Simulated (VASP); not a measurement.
# Run report: H₄IN, geometry relaxation

- system: H₄IN (P1, 12 atoms in the cell)
- method: Kohn-Sham DFT of a periodic cell, LDA, VASP PAW LDA potentials, materialsproject (VASP 6.6.1)

The structure derives from a Materials Project entry.

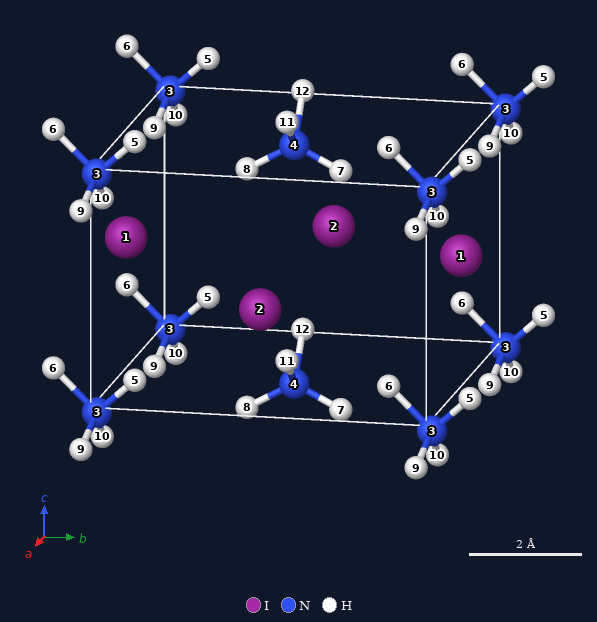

Figure 1. The structure as given in the input (ball-and-stick view of the cell of the calculation, seen slightly off an axis; atoms are numbered from 1 in the order of the input).

## Outcome

| quantity | value |
| --- | --- |
| outcome | refused by the program |
| space group (tolerance 0.01 Å) | P1 (1) |
| hardware | 1 thread of AMD EPYC (Zen 5), 176 GiB of memory available, shared host |

Some settings of this run were drawn to be unusual or wrong (NELM set to 64; NSW set to 30; ICHARG set to 11). The program refused the input: “ERROR: charge density could not be read from file CHGCAR for ICHARG>10 ---->  I REFUSE TO CONTINUE WITH THIS SICK JOB ... BYE!!! <----”

## INCAR
```
PREC = Accurate ; ENCUT = 520
EDIFF = 1E-7 ; ISMEAR = -1
SIGMA = 0.05 ; LREAL = False
LASPH = True ; NELM = 64
ALGO = Normal ; ISIF = 2
LWAVE = False ; LCHARG = False
IBRION = 2 ; NSW = 30
EDIFFG = -0.01 ; ICHARG = 11
```

## KPOINTS
```
Automatic mesh
0
Gamma
  5 5 6
```

## POSCAR
```
H4IN
6.1495
    0.999992404261      0.000000000000      0.000000000000
    0.000000000000      0.999992404261      0.000000000000
    0.000000000000      0.000000000000      0.717730077242
I N H
2 2 8
Direct
    0.4796330000     -0.0092830000      0.5306880000
   -0.0271290000      0.4993240000      0.4395920000
   -0.0228220000      0.0127840000     -0.0272330000
    0.5075430000      0.4989710000     -0.0333730000
    0.0068090000      0.1322990000      0.1266730000
    0.0011030000      0.8884840000      0.1576350000
    0.5000170000      0.6357680000      0.8658890000
    0.4985950000      0.3556670000      0.8531300000
    0.1470820000      0.0023530000      0.8754340000
    0.8759090000      0.0065440000      0.8358090000
    0.6531590000      0.5088190000      0.1134570000
    0.3616260000      0.4920540000      0.1428810000
```

Command:
```bash
cat potpaw_LDA.64/I/POTCAR potpaw_LDA.64/N/POTCAR potpaw_LDA.64/H/POTCAR > POTCAR
mpirun -np 1 vasp_std > vasp.out
```

## Parts of OUTCAR
```
PREC = Accurate
   ENCUT = 520
   EDIFF = 1E-7
   ISMEAR = -1
   LREAL = False
   LASPH = True
   NELM = 64
   ISIF = 2
   IBRION = 2
   NSW = 30
   EDIFFG = -0.01
   ICHARG = 11

 ion  position               nearest neighbor table
   1  0.480  0.991  0.531-
   2  0.973  0.499  0.440-
   3  0.977  0.013  0.973-  10 0.87   5 1.02   6 1.13   9 1.13
   4  0.508  0.499  0.967-   7 0.95   8 1.02  11 1.11  12 1.19
   5  0.007  0.132  0.127-   3 1.02
   6  0.001  0.888  0.158-   3 1.13
   7  0.500  0.636  0.866-   4 0.95
   8  0.499  0.356  0.853-   4 1.02
   9  0.147  0.002  0.875-   3 1.13
  10  0.876  0.007  0.836-   3 0.87
  11  0.653  0.509  0.113-   4 1.11
  12  0.362  0.492  0.143-   4 1.19

  LATTYP: Found a simple tetragonal cell.
 ALAT       =     6.1494532900
 C/A-ratio  =     0.7177355290

  Lattice vectors:

 A1 = (   6.1494532900,   0.0000000000,   0.0000000000)
 A2 = (   0.0000000000,   6.1494532900,   0.0000000000)
 A3 = (   0.0000000000,   0.0000000000,   4.4136811100)

Analysis of symmetry for initial positions (statically):
=====================================================================
 Subroutine PRICEL returns:
 Original cell was already a primitive cell.

 Routine SETGRP: Setting up the symmetry group for a
 simple tetragonal supercell.

 Subroutine GETGRP returns: Found  1 space group operations
 (whereof  1 operations were pure point group operations)
 out of a pool of 16 trial point group operations.

The static configuration has the point symmetry C_1 .

Analysis of symmetry for dynamics (positions and initial velocities):
=====================================================================
 Subroutine PRICEL returns:
 Original cell was already a primitive cell.

 Routine SETGRP: Setting up the symmetry group for a
 simple tetragonal supercell.

 Subroutine GETGRP returns: Found  1 space group operations
 (whereof  1 operations were pure point group operations)
 out of a pool of 16 trial point group operations.

The dynamic configuration has the point symmetry C_1 .

 Subroutine INISYM returns: Found  1 space group operations
 (whereof  1 operations are pure point group operations),
 and found     1 'primitive' translations

----------------------------------------------------------------------------------------

                                     Primitive cell

  volume of cell :     166.9068

  direct lattice vectors                    reciprocal lattice vectors
     6.149453290  0.000000000  0.000000000     0.162616082  0.000000000  0.000000000
     0.000000000  6.149453290  0.000000000     0.000000000  0.162616082  0.000000000
     0.000000000  0.000000000  4.413681110     0.000000000  0.000000000  0.226568249

  length of vectors
     6.149453290  6.149453290  4.413681110     0.162616082  0.162616082  0.226568249

  position of ions in fractional coordinates (direct lattice)
     0.479633000  0.990717000  0.530688000
     0.972871000  0.499324000  0.439592000
     0.977178000  0.012784000  0.972767000
     0.507543000  0.498971000  0.966627000
     0.006809000  0.132299000  0.126673000
     0.001103000  0.888484000  0.157635000
     0.500017000  0.635768000  0.865889000
     0.498595000  0.355667000  0.853130000
     0.147082000  0.002353000  0.875434000
     0.875909000  0.006544000  0.835809000
     0.653159000  0.508819000  0.113457000
     0.361626000  0.492054000  0.142881000

  ion indices of the primitive-cell ions
   primitive index   ion index
                 1           1
                 2           2
                 3           3
                 4           4
                 5           5
                 6           6
                 7           7
                 8           8
                 9           9
                10          10
                11          11
                12          12

----------------------------------------------------------------------------------------

 KPOINTS: Automatic mesh

Automatic generation of k-mesh.
 Grid dimensions read from file:
 generate k-points for:    5    5    6

 Generating k-lattice:

  Cartesian coordinates                     Fractional coordinates (reciprocal lattice)
     0.032523216  0.000000000  0.000000000     0.200000000  0.000000000  0.000000000
     0.000000000  0.032523216  0.000000000     0.000000000  0.200000000  0.000000000
     0.000000000  0.000000000  0.037761375     0.000000000  0.000000000  0.166666667

  Length of vectors
     0.032523216  0.032523216  0.037761375

  Shift w.r.t. Gamma in fractional coordinates (k-lattice)
     0.000000000  0.000000000  0.000000000

 Subroutine IBZKPT returns following result:
 ===========================================

 Found     76 irreducible k-points:

 Following reciprocal coordinates:
            Coordinates               Weight
  0.000000  0.000000  0.000000      1.000000
  0.200000  0.000000  0.000000      2.000000
  0.000000  0.200000  0.000000      2.000000
  0.400000  0.000000  0.000000      2.000000
  0.000000  0.400000  0.000000      2.000000
  0.200000  0.200000  0.000000      2.000000
 -0.200000  0.200000  0.000000      2.000000
  0.400000  0.200000  0.000000      2.000000
 -0.200000  0.400000  0.000000      2.000000
 -0.400000  0.200000  0.000000      2.000000
  0.200000  0.400000  0.000000      2.000000
  0.400000  0.400000  0.000000      2.000000
 -0.400000  0.400000  0.000000      2.000000
  0.000000  0.000000  0.166667      2.000000
  0.200000  0.000000  0.166667      2.000000
  0.000000  0.200000  0.166667      2.000000
 -0.200000  0.000000  0.166667      2.000000
  0.000000 -0.200000  0.166667      2.000000
  0.400000  0.000000  0.166667      2.000000
  0.000000  0.400000  0.166667      2.000000
 -0.400000  0.000000  0.166667      2.000000
  0.000000 -0.400000  0.166667      2.000000
  0.200000  0.200000  0.166667      2.000000
 -0.200000  0.200000  0.166667      2.000000
 [... further k-points ...]
   k-points           NKPTS =     76   k-points in BZ     NKDIM =     76   number of bands    NBANDS=     23
   number of dos      NEDOS =    301   number of ions     NIONS =     12
   total plane-waves  NPLWV =  82944
   dimension x,y,z NGX =    48 NGY =   48 NGZ =   36
   dimension x,y,z NGXF=    96 NGYF=   96 NGZF=   72
   ions per type =               2   2   8
   NGX,Y,Z   is equivalent  to a cutoff of  12.98, 12.98, 13.56 a.u.
   NGXF,Y,Z  is equivalent  to a cutoff of  25.95, 25.95, 27.12 a.u.
 SYSTEM =  unknown system
   PREC   = accura    normal or accurate (medium, high low for compatibility)
   ISTART =      0    job   : 0-new  1-cont  2-samecut
   ICHARG =     11    charge: 1-file 2-atom 10-const
   ISPIN  =      1    spin polarized calculation?
   LNONCOLLINEAR =      F non collinear calculations
   LSORBIT =      F    spin-orbit coupling
   LASPH  =      T    aspherical Exc in radial PAW
   ENCUT  =  520.0 eV  38.22 Ry    6.18 a.u.  11.43 11.43  8.21*2*pi/ulx,y,z
   NELM   =     64;   NELMIN=  2; NELMDL= -5     # of ELM steps
   EDIFF  = 0.1E-06   stopping-criterion for ELM
   LREAL  =      F    real-space projection
   EDIFFG = -.1E-01   stopping-criterion for IOM
   NSW    =     30    number of steps for IOM
   IBRION =      2    ionic relax: 0-MD 1-quasi-New 2-CG
   NFREE  =      1    steps in history (QN), initial steepest desc. (CG)
   ISIF   =      2    stress and relaxation
   ISYM   =      2    0-nonsym 1-usesym 2-fastsym
   POTIM  = 0.5000    time-step for ionic-motion
   TEBEG  =    0.0;   TEEND  =   0.0 temperature during run
   PSTRESS=    0.0 pullay stress
   NELECT =      32.0000    total number of electrons
   NUPDOWN=      -1.0000    fix difference up-down
   EMIN   =  10.00;   EMAX   =-10.00  energy-range for DOS
   EFERMI =   0.00;   METHOD = LEGACY
   ISMEAR =    -1;   SIGMA  =   0.05  broadening in eV -4-tet -1-fermi 0-gaus
   EFERMI_NEDOS =   21; number of points for ismear=-14 and -15
   IALGO  =     38    algorithm
   IMIX   =      4    mixing-type and parameters
     AMIX     =   0.40;   BMIX     =  1.00
     AMIX_MAG =   1.60;   BMIX_MAG =  1.00
  volume/ion in A,a.u.               =      13.91        93.86
  Fermi-wavevector in a.u.,A,eV,Ry     =   0.943989  1.783880 12.124353  0.891115
  Thomas-Fermi vector in A             =   2.071750
   LORBIT       =      0    0 simple, 1 ext, 2 COOP (PROOUT), +10 PAW based schemes
   GGA     = CA    functional components
   LHFCALC =     F    Hartree Fock is set to
   AEXX    =    0.0000 exact exchange contribution
   IVDW    =     0    specifies the selected vdW correction
   LEPSILON=     F    determine dielectric tensor
   LRPA    =     F    only Hartree local field effects (RPA)
 conjugate gradient relaxation of ions
 non-spin polarized calculation
  energy-cutoff  :      520.00
  volume of cell :      166.91
 maximum number of plane-waves:      4536
 NGX is ok and might be reduce to    48
```

The LDA relaxation behind this (12 atoms in its input) lasted 0.8 s of wall time on one MPI rank of AMD EPYC 9R45 (Zen 5). The machine was shared with other jobs, which can slow a run.
